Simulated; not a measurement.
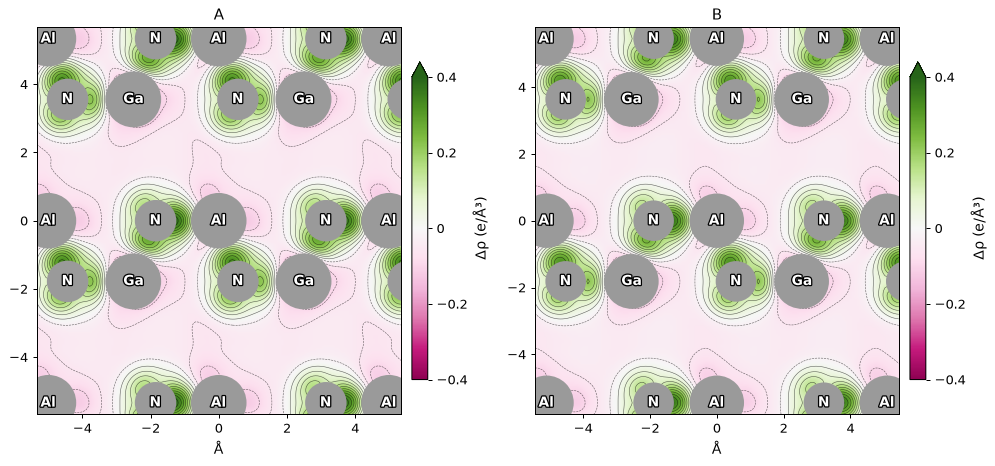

AlGaN2: deformation density on the (110) plane of the conventional cell at two volumes, with the same fractional coordinates and one colour scale. Grey discs cover the cores. Panel A has 94 % of the volume of panel B.

Space group P3m1. The cell comes from a database of computed structures, not from a measurement.

Theory: DFT r2SCAN, scalar-relativistic, plane waves, PAW.

What changes between the database cell and the scaled one?

The pressure is 0 GPa in B and 14 GPa in A.
- Bader charges in B: Al +2.48, Ga +1.65 and N −2.27 to −1.86 e; in A: Al +2.49, Ga +1.67 and N −2.28 to −1.88 e.
- The rearranged charge is 0.35 e an atom in B and 0.35 e in A.

Run times: 34 s (base cell) and 30 s (scaled cell), on 2 threads of AMD EPYC 7R43 64-Core Processor (Zen 3), with other jobs on the host.
